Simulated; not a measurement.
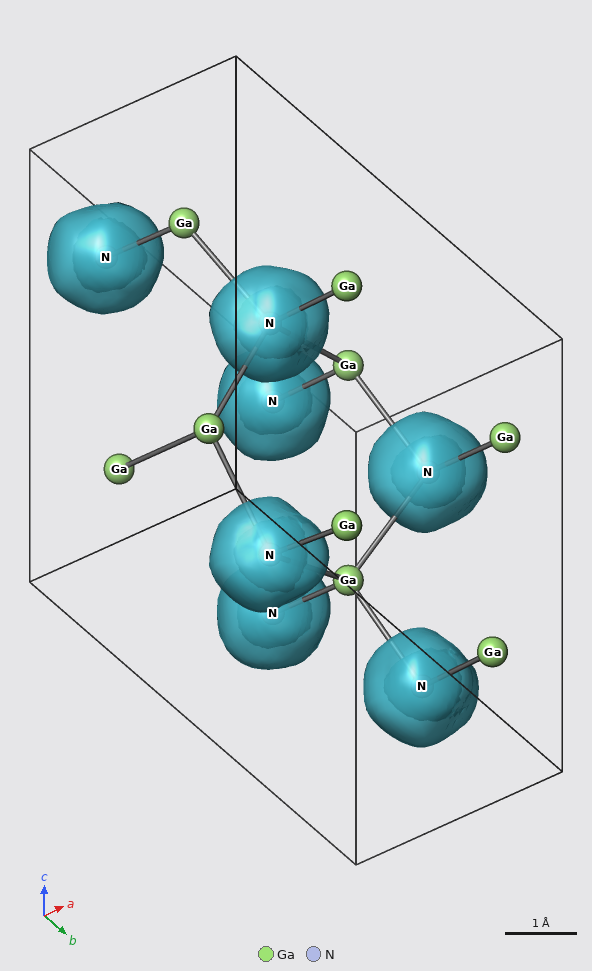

Figure. Ga9N7 (cell with a defect). Isosurface of the electron localisation function at 0.75 (cyan), seen at an oblique angle. Only the valence region is drawn (cores and ρ < 0.01 e/Å³ removed). Sticks mark near contacts.

These are results of an electronic-structure code, DFT PBE, scalar-relativistic, plane waves, PAW, not measurements.

```
Ga N
1.0
     0.00000    0.00000   -5.24317
     6.43674    0.00000    0.00000
    -3.21837   -5.57438    0.00000
Ga N
9 7
Direct
  0.60486 0.16667 0.33333
  0.48795 0.66777 0.33555
  0.48795 0.16445 0.83223
  0.48795 0.66777 0.83223
  0.98118 0.79770 0.14885
  0.98118 0.35115 0.14885
  0.98536 0.83333 0.66667
  0.98118 0.35115 0.70230
  0.17038 0.16667 0.33333
  0.11901 0.67018 0.34036
  0.11901 0.15964 0.82982
  0.11901 0.67018 0.82982
  0.62049 0.81049 0.15524
  0.62049 0.34476 0.15524
  0.61350 0.83333 0.66667
  0.62049 0.34476 0.68951
```

Where are the electrons localised?

Answer. The surface consists of seven regions wrapped around N (the valence shell of each), counted in one cell of 16 atoms. Regions shared between cells count once.

Values along some short contacts:
Ga–N (1.89 Å): the ELF peaks at about 0.85 in the valence shell of N, 0.6 Å from its nucleus, and is about 0.50 at the midpoint. Ga–Ga (2.28 Å): the ELF reaches about 0.60 near the midpoint.

Cost: a run of the PBE relaxation behind this (16 atoms in its input) took 27 s (wall time) on 4 threads of Arm Neoverse V2, with a peak memory of 0.67 GiB. Launch command: `dft run input.yaml --threads 4 --pin off --max-ram 10240MiB --backend cpu --events-out ev --progress --plain --runs-dir out`. The host was shared, and the program was a development build.
